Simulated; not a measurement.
**Geometry relaxation of GaBi**

- system: GaBi (F-43m, 8 atoms in the cell)
- method: DFT PBE, scalar-relativistic, plane waves, PAW, no spin polarisation

The structure derives from a Materials Project entry. It belongs to a series of runs on one base structure; here: 4 of 4 Sb sites taken by Bi, cell and atoms relaxed. Figures and captions count atoms from 1; the log counts them from 0 in places.

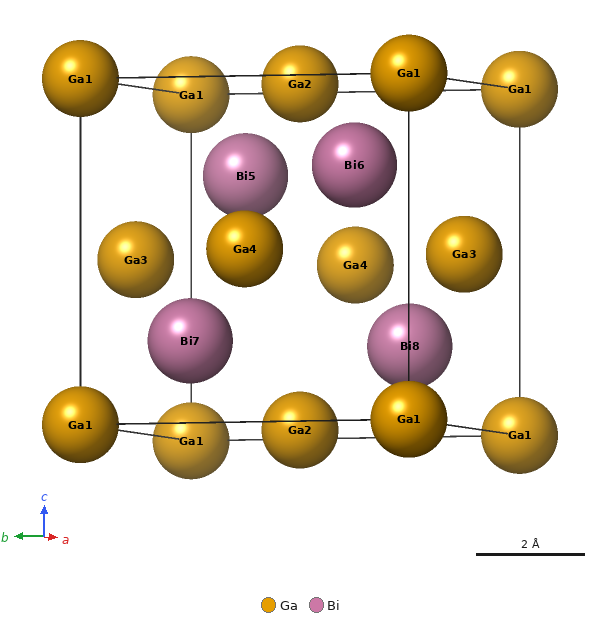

Fig. 1: The input geometry (spheres-only view of the cell of the calculation, seen at an oblique angle; atoms are numbered from 1 in the order of the input).

## Results in brief

| quantity | value |
| --- | --- |
| outcome | converged |
| space group (tolerance 0.01 Å) | F-43m (216) |
| electrons treated | 112 |
| free energy | −64718.2416 eV |
| Fermi energy | 6.938 eV |
| gap on the k-point mesh | none (metallic) |
| pressure | −0.05 GPa |
| final volume | 268.85 Å³ |
| largest force (length of the vector) at the end | under 0.001 eV/Å |
| final cell | a = 6.454 Å, b = 6.454 Å, c = 6.454 Å, α = 90.00°, β = 90.00°, γ = 90.00° |
| hardware | 1 thread of Intel Xeon @ 2.90GHz (Ice Lake), 192 GiB of memory available, shared host |
| wall time | 53 s |
| peak memory | 0.68 GiB |

## Remarks

Spin–orbit coupling is left out, which matters for Bi.

## Input
```yaml
crystal:
  lattice:
    - [6.4541167395, 0.0, 0.0]
    - [0.0, -6.4541167395, 0.0]
    - [0.0, 0.0, -6.4541167395]
  atoms:
    - { symbol: Ga, position: [0.0, 0.0, 0.0] }
    - { symbol: Ga, position: [0.5, 0.5, 0.0] }
    - { symbol: Ga, position: [0.5, 0.0, 0.5] }
    - { symbol: Ga, position: [0.0, 0.5, 0.5] }
    - { symbol: Bi, position: [0.75, 0.75, 0.75] }
    - { symbol: Bi, position: [0.25, 0.25, 0.75] }
    - { symbol: Bi, position: [0.25, 0.75, 0.25] }
    - { symbol: Bi, position: [0.75, 0.25, 0.25] }
basis:
  ecutwfc: 420
kpoints:
  mp_grid: { grid: [6, 6, 6] }
hamiltonian:
  xc: pbe
scf:
  occupations: { method: gaussian, width: 0.1 }
output:
  forces: true
  stress: true
  eigenvalues: true
relax:
  adjacent_minimum: "off"
  f_tol: 0.015
  max_steps: 60
  cell: { stress_tol: 0.15 }
```

Launch command:
```bash
dft run input.yaml --threads 1 --pin off --max-ram 2560MiB --backend cpu --events-out ev --progress --plain --runs-dir out
```

## What the program printed
```
Engine: dft, x86_64-unknown-linux-gnu
Pseudopotentials: kind: paw
Pseudopotential: Ga, paw, valence charge 13, recommended cutoff 420 eV (normal), Ga.paw
Pseudopotential: Bi, paw, valence charge 15, recommended cutoff 420 eV (normal), Bi.paw
Functional definition: PBE
  parameter kappa = 0.804
  parameter beta = 0.06672455060314922
  exchange = pbe_x(kappa = kappa, mu = beta*pi^2/3)
  correlation = pbe_c(beta = beta)
Crystal: 8 atoms, lattice volume = 268.850 Å³
Basis set: ecut = 420 eV, 5257 PW (Γ), exchange–correlation on 90×90×90 points (8 copies of the dense FFT grid, shifted against one another)
Bands: 68, of which v1, the nominal top of the filled ones, is band 56 counted from 1 (55 counted from 0)
Symmetry: 96 space group operations
Space group: F-43m (ITA 216), of the structure as read, at distance tolerance 6.5e-5 Å
k-points: 20 of 216 (time reversal used)
Non-local potential: Ga, projectors of the file, l = 0: 2, l = 1: 2, l = 2: 3, l = 3: 1
Non-local potential: Bi, projectors of the file, l = 0: 2, l = 1: 2, l = 2: 2, l = 3: 2
PAW form: soft (Blöchl's): semilocal exchange-correlation on the pseudo side does not see the compensation charge
PAW one-centre angular grid: Ga, 590 points (default); XC on 64 Gauss nodes
PAW one-centre angular grid: Bi, 590 points (default); XC on 64 Gauss nodes
Initial density: superposition of atomic densities (neutral atoms: chi_scale 0, normalization atom), corrected by the library's trained network
Initial wavefunctions: pseudopotential atomic-orbital guess
Functional: x = pbe(κ = 0.804, μ = 0.2195149727645171), c = pbe(β = 0.06672455060314922)
SCF iter   1: F=—  HF=-64718.241787 eV  |F-HF|=—  |Δ(HF+E_count)|=         —  Δρ=1.33e-3  dr2=1.01e-2  ethr=1.77e-3  ⟨swp⟩=6.0  Hψ=5631  notcnv=0
preconditioner: auto → Resta (q_TF=auto, 2.358 Å⁻¹)  ε∞=2.8  [insulator: Δε(μ)=0.124 eV  Ē_g=17.797 eV  σ=0.100 eV  W_gap=0.60  n_scr=56 (ndim 8)  ℏωp=24.0 eV  f_vac=0.121  D(μ)=0.84/eV (n_scr^D=0)  ε∞_Penn≈2.8]
SCF iter   2: F=—  HF=-64718.240542 eV  |F-HF|=—  |Δ(HF+E_count)|=   1.24e-3  Δρ=7.91e-4  dr2=3.97e-3  ethr=9.00e-6  ⟨swp⟩=2.1  Hψ=2233  notcnv=0  defer=3
SCF iter   3: F=—  HF=-64718.241599 eV  |F-HF|=—  |Δ(HF+E_count)|=   1.06e-3  Δρ=2.34e-4  dr2=2.35e-4  ethr=3.54e-6  ⟨swp⟩=3.0  Hψ=2341  notcnv=0  defer=3
SCF iter   4: F=—  HF=-64718.241609 eV  |F-HF|=—  |Δ(HF+E_count)|=   1.06e-5  Δρ=1.27e-4  dr2=4.13e-5  ethr=2.10e-7  ⟨swp⟩=2.0  Hψ=1981  notcnv=0  defer=3
SCF iter   5: F=—  HF=-64718.241596 eV  |F-HF|=—  |Δ(HF+E_count)|=   1.35e-5  Δρ=4.86e-5  dr2=7.95e-6  ethr=3.69e-8  ⟨swp⟩=2.0  Hψ=1981  notcnv=0  defer=3
SCF iter   6: F=—  HF=-64718.241609 eV  |F-HF|=—  |Δ(HF+E_count)|=   1.31e-5  Δρ=1.33e-5  dr2=5.55e-7  ethr=7.10e-9  ⟨swp⟩=3.0  Hψ=2435  notcnv=0  defer=3
SCF iter   7: F=-64718.241611 eV  HF=-64718.241611 eV  |F-HF|=6.93e-8  |Δ(HF+E_count)|=   1.91e-6  Δρ=1.96e-6  dr2=1.25e-8  ethr=8.93e-11  ⟨swp⟩=11.0  Hψ=6257  notcnv=0
SCF 1 converged in 7 iterations: F = -64718.241611 eV  dr2 = 1.25e-8
  greatest PAW one-centre occupation: 0.994 electrons in one spin orbital (limit 2), on the Ga atom at site 3 (counted from 0), in its partial waves of l = 2
relax step   1: F+E_penalty+E_count = -64718.24161091 eV  Δ(F+E_penalty+E_count) = +0.000e0 eV  max|allowed force component| = 6.621e-17 eV/Å  Δτ_max = 0.0000 Å  P = -0.046 GPa  Ω = 268.850 Å³  (7 SCF iters, dr2 threshold 1.00e-7 eV, accepted)
Initial density: handed on by an earlier stage of this run
Initial wavefunctions: pseudopotential atomic-orbital guess (no wavefunctions were taken with the density)
iter 1 solved again at ethr=4.74e-8 eV; its pass at ethr=3.10e-3 eV (dr2=5.31e-5 eV) is discarded
SCF iter   1: F=—  HF=-64718.241660 eV  |F-HF|=—  |Δ(HF+E_count)|=         —  Δρ=1.93e-6  dr2=1.26e-8  ethr=4.74e-8  ⟨swp⟩=3.8  Hψ=9572  notcnv=0
preconditioner: auto → Resta (q_TF=auto, 2.358 Å⁻¹)  ε∞=2.8  [insulator: Δε(μ)=0.120 eV  Ē_g=17.823 eV  σ=0.100 eV  W_gap=0.59  n_scr=56 (ndim 8)  ℏωp=24.0 eV  f_vac=0.108  D(μ)=0.86/eV (n_scr^D=0)  ε∞_Penn≈2.8]
SCF iter   2: F=—  HF=-64718.241611 eV  |F-HF|=—  |Δ(HF+E_count)|=   4.94e-5  Δρ=1.53e-6  dr2=6.93e-9  ethr=1.13e-11  ⟨swp⟩=3.2  Hψ=3213  notcnv=0
SCF iter   3: F=—  HF=-64718.241611 eV  |F-HF|=—  |Δ(HF+E_count)|=   3.01e-8  Δρ=7.41e-7  dr2=2.21e-9  ethr=6.19e-12  ⟨swp⟩=2.0  Hψ=2082  notcnv=0
SCF iter   4: F=-64718.241611 eV  HF=-64718.241611 eV  |F-HF|=0.00e0  |Δ(HF+E_count)|=   1.30e-8  Δρ=1.96e-7  dr2=9.93e-11  ethr=1.00e-12  ⟨swp⟩=5.8  Hψ=6034  notcnv=0
SCF 2 converged in 4 iterations: F = -64718.241611 eV  dr2 = 9.93e-11
relax step   2: F+E_penalty+E_count = -64718.24161093 eV  Δ(F+E_penalty+E_count) = -1.755e-8 eV  max|allowed force component| = 7.445e-17 eV/Å  Δτ_max = 0.0000 Å  P = -0.046 GPa  Ω = 268.850 Å³  stress off target by 4.55e-2 GPa  SCF on the basis re-selected at this cell (its energy is not comparable with the rows above)  (4 SCF iters)
```

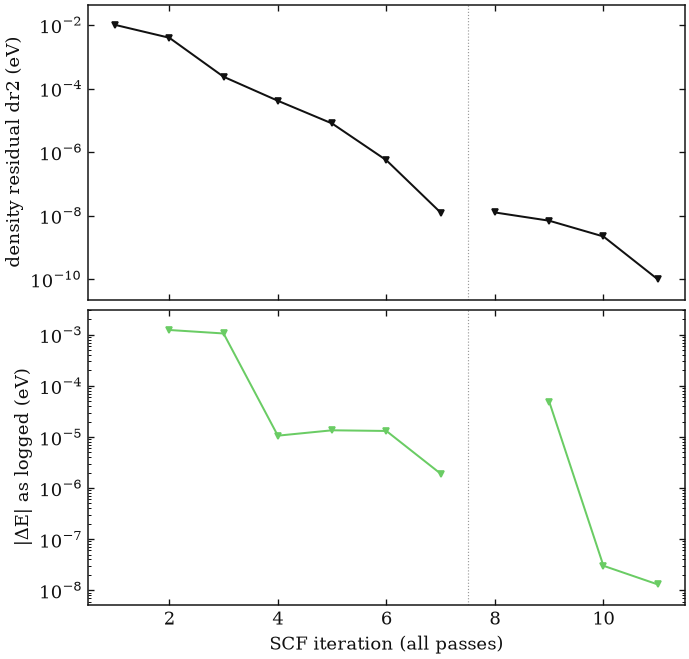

Fig. 2: Convergence of the self-consistent field: density residual dr2 and size of the energy change against the SCF iteration. The dotted lines part the SCF passes of the relaxation: geometry steps, rejected trials and re-solves on a re-selected basis. The passes take 7 and 4 iterations.

```
basis re-selected at this cell: Δ(F+E_penalty+E_count) = -1.755e-8 eV, ΔP = +0.000 GPa vs the last step (what re-selecting the basis moved, of the pressure what is left beyond the Pulay correction that the steps carried, after the strain that the cell walked since its last selection, with what the two solves' SCF thresholds leave and, on support functions, any second-order correction that the steps lacked; it is no measure of the basis error at this ecutwfc). This SCF's stress stands 4.55e-2 GPa from its target on what of the cell is left free (relax.cell.stress_tol is 1.50e-1 GPa) and its largest allowed force component is 7.44e-17 eV/Å (relax.f_tol is 1.50e-2 eV/Å): within both
SCF converged after 4 iterations
Free energy (F): -64718.241611 eV
Harris-Foulkes:  -64718.241611 eV  (|F-HF|=0.00e0)
Internal energy: -64718.237326 eV  (E = F + TS)
E sigma→0 (E₀):  -64718.239468 eV
Entropy (-TS):   -0.004285 eV (-0.536 meV/atom)
Fermi energy:    6.938435 eV
--- Per-component energies (eV) ---
  E_band       = -876.083018
  E_kinetic    = 1668.694536
  E_local      = -15866.769299  (includes V_loc(G=0)·N_el)
  E_nonlocal   = 3927.622411
  E_hartree    = 6487.877969
  E_xc         = -875.848647
  E_vxc        = -801.497810  (∫ρ·V_xc dr)
  E_paw        = -50603.647693  (= ΣΔE_a)
  E_vpaw       = -2779.886581  (= ΣTr[D̂ρ^β])
  E_aug_tail   = -0.002173  (compensation charges beyond the density's cutoff)
  E_ewald      = -9456.164431
  E_smearing   = -0.004285  (= −TS)
  E_closure    = -0.000000  (closes the sum)
  Σ components = -64718.241611   (vs F -64718.241611, Δ=0.00e0)
--- Forces (eV/Å), atoms counted from 1 ---
  atom   1  Ga     0.00000000     0.00000000    -0.00000000
  atom   2  Ga     0.00000000     0.00000000     0.00000000
  atom   3  Ga     0.00000000     0.00000000    -0.00000000
  atom   4  Ga     0.00000000     0.00000000    -0.00000000
  atom   5  Bi    -0.00000000    -0.00000000     0.00000000
  atom   6  Bi    -0.00000000    -0.00000000     0.00000000
  atom   7  Bi    -0.00000000    -0.00000000     0.00000000
  atom   8  Bi    -0.00000000     0.00000000     0.00000000
  max |Σ_I F_I| component: 1.61e-16 eV/Å
--- Stress (GPa, compression-positive) ---
       -0.045500       0.000000      -0.000000
        0.000000      -0.045500      -0.000000
        0.000000      -0.000000      -0.045500
  P = ⅓ Tr σ = -0.0455 GPa (-0.455 kbar)
--- Band table (eV; the first three rows and the last of 20) ---
  k-point 0: bands = ["-15.5520", "-15.5520", "-15.5520", "-15.5450", "-15.5450", "-15.5450", "-15.5330", "-15.5330", "-15.5330", "-15.5330", "-15.5330", "-15.5330", "-15.5192", "-15.5192", "-15.5192", "-15.5156", "-15.5156", "-15.5088", "-15.5088", "-15.5088", "-8.0032", "-8.0032", "-8.0032", "-7.9561", "-7.9561", "-7.9561", "-7.9385", "-7.9385", "-7.9385", "-7.9385", "-7.9385", "-7.9385", "-7.9322", "-7.9322", "-7.9322", "-7.9256", "-7.9256", "-7.9256", "-7.9240", "-7.9240", "-4.9166", "-3.4380", "-3.4380", "-3.4380", "0.6055", "0.6055", "0.6055", "4.7960", "4.7960", "4.7960", "4.7960", "4.7960", "4.7960", "4.9964", "7.0975", "7.0975", "7.0975", "7.9836", "7.9836", "7.9836", "8.1743", "8.1743", "8.1743", "9.7705", "9.7705", "9.7705", "12.0049", "14.8551"]
  k-point 1: bands = ["-15.5515", "-15.5508", "-15.5508", "-15.5454", "-15.5442", "-15.5442", "-15.5342", "-15.5342", "-15.5338", "-15.5338", "-15.5330", "-15.5330", "-15.5189", "-15.5187", "-15.5187", "-15.5158", "-15.5151", "-15.5093", "-15.5093", "-15.5092", "-8.0026", "-8.0026", "-8.0004", "-7.9598", "-7.9549", "-7.9549", "-7.9397", "-7.9397", "-7.9397", "-7.9397", "-7.9392", "-7.9392", "-7.9316", "-7.9308", "-7.9308", "-7.9257", "-7.9257", "-7.9255", "-7.9243", "-7.9241", "-4.8450", "-3.5868", "-3.4347", "-3.4347", "0.6301", "0.6301", "0.8599", "4.4342", "4.5995", "4.5995", "4.6701", "4.6701", "4.8914", "4.8914", "6.7929", "6.7929", "7.6359", "7.9293", "8.4105", "8.4105", "8.4180", "8.5563", "8.5563", "9.4498", "10.1816", "10.1816", "12.5411", "14.0171"]
  k-point 2: bands = ["-15.5502", "-15.5476", "-15.5476", "-15.5467", "-15.5420", "-15.5420", "-15.5375", "-15.5375", "-15.5360", "-15.5360", "-15.5330", "-15.5330", "-15.5182", "-15.5174", "-15.5174", "-15.5164", "-15.5139", "-15.5105", "-15.5105", "-15.5105", "-8.0014", "-8.0014", "-7.9926", "-7.9694", "-7.9518", "-7.9518", "-7.9430", "-7.9430", "-7.9415", "-7.9415", "-7.9408", "-7.9408", "-7.9298", "-7.9286", "-7.9286", "-7.9261", "-7.9261", "-7.9254", "-7.9252", "-7.9244", "-4.6370", "-3.9330", "-3.4279", "-3.4279", "0.6816", "0.6816", "1.5201", "3.4310", "4.2735", "4.2735", "4.4572", "4.4572", "5.1726", "5.1726", "6.1979", "6.1979", "8.0118", "8.3774", "8.8337", "9.0137", "9.4126", "9.4126", "9.5182", "9.5182", "11.0902", "11.0902", "12.5222", "12.5222"]
  k-point 19: bands = ["-15.5445", "-15.5445", "-15.5445", "-15.5445", "-15.5399", "-15.5399", "-15.5399", "-15.5399", "-15.5399", "-15.5399", "-15.5399", "-15.5399", "-15.5134", "-15.5134", "-15.5134", "-15.5134", "-15.5134", "-15.5134", "-15.5134", "-15.5134", "-7.9881", "-7.9881", "-7.9881", "-7.9881", "-7.9483", "-7.9483", "-7.9483", "-7.9483", "-7.9483", "-7.9483", "-7.9483", "-7.9483", "-7.9253", "-7.9253", "-7.9253", "-7.9253", "-7.9253", "-7.9253", "-7.9253", "-7.9253", "-3.8656", "-3.8656", "-3.8656", "-3.8656", "0.9498", "0.9498", "0.9498", "0.9498", "6.0511", "6.0511", "6.0511", "6.0511", "6.0511", "6.0511", "6.0511", "6.0511", "6.6707", "6.6707", "6.6707", "6.6707", "10.7606", "10.7606", "10.7606", "10.7606", "10.7606", "10.7606", "10.7606", "10.7606"]
--- Relaxed structure (1 steps of the walk, 1 accepted, 1 SCFs on fresh bases) ---
  F+E_penalty+E_count = -64718.24161093 eV   max|allowed force component| = 7.445e-17 eV/Å   (the final SCF, on the basis selected at the relaxed cell)
  cell:  # Å, volume = 268.8503 Å³
    - [6.4541167395, 0.0, 0.0]
    - [0.0, -6.4541167395, 0.0]
    - [0.0, 0.0, -6.4541167395]
  atoms:
    - { symbol: Ga, position: [0.0, 0.0, 0.0] }
    - { symbol: Ga, position: [0.5, 0.5, 0.0] }
    - { symbol: Ga, position: [0.5, 0.0, 0.5] }
    - { symbol: Ga, position: [0.0, 0.5, 0.5] }
    - { symbol: Bi, position: [0.75, 0.75, 0.75] }
    - { symbol: Bi, position: [0.25, 0.25, 0.75] }
    - { symbol: Bi, position: [0.25, 0.75, 0.25] }
    - { symbol: Bi, position: [0.75, 0.25, 0.25] }
```

## Trajectory as extended XYZ (Å, eV, eV/Å), 2 frames, from step=1 to step=2
```
8
Lattice="6.4541 0.0000 0.0000 0.0000 -6.4541 0.0000 0.0000 0.0000 -6.4541" Properties=species:S:1:pos:R:3:forces:R:3 step=1 energy=-64718.24161 pressure_GPa=-0.05
Ga    0.0000    0.0000    0.0000    0.0000   0.0000   0.0000
Ga    3.2271   -3.2271    0.0000    0.0000   0.0000   0.0000
Ga    3.2271    0.0000   -3.2271    0.0000   0.0000   0.0000
Ga    0.0000   -3.2271   -3.2271    0.0000   0.0000   0.0000
Bi    4.8406   -4.8406   -4.8406    0.0000   0.0000   0.0000
Bi    1.6135   -1.6135   -4.8406    0.0000   0.0000   0.0000
Bi    1.6135   -4.8406   -1.6135    0.0000   0.0000   0.0000
Bi    4.8406   -1.6135   -1.6135    0.0000   0.0000   0.0000
8
Lattice="6.4541 0.0000 0.0000 0.0000 -6.4541 0.0000 0.0000 0.0000 -6.4541" Properties=species:S:1:pos:R:3:forces:R:3 step=2 energy=-64718.24161 pressure_GPa=-0.05
Ga    0.0000    0.0000    0.0000    0.0000   0.0000   0.0000
Ga    3.2271   -3.2271    0.0000    0.0000   0.0000   0.0000
Ga    3.2271    0.0000   -3.2271    0.0000   0.0000   0.0000
Ga    0.0000   -3.2271   -3.2271    0.0000   0.0000   0.0000
Bi    4.8406   -4.8406   -4.8406    0.0000   0.0000   0.0000
Bi    1.6135   -1.6135   -4.8406    0.0000   0.0000   0.0000
Bi    1.6135   -4.8406   -1.6135    0.0000   0.0000   0.0000
Bi    4.8406   -1.6135   -1.6135    0.0000   0.0000   0.0000
```

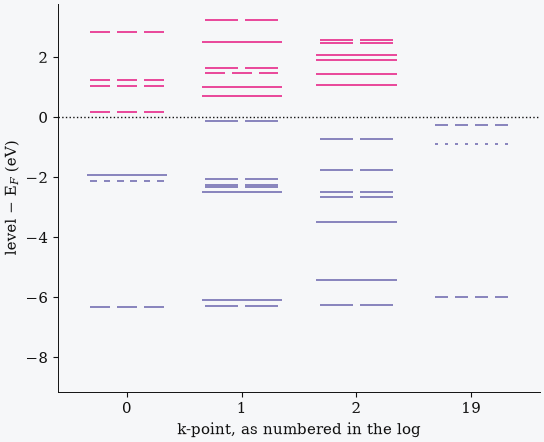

Fig. 3: Kohn–Sham levels near the Fermi level (dotted) at the few k-points that the log prints; levels within 0.02 eV of each other stand side by side. The system is metallic on the full mesh.
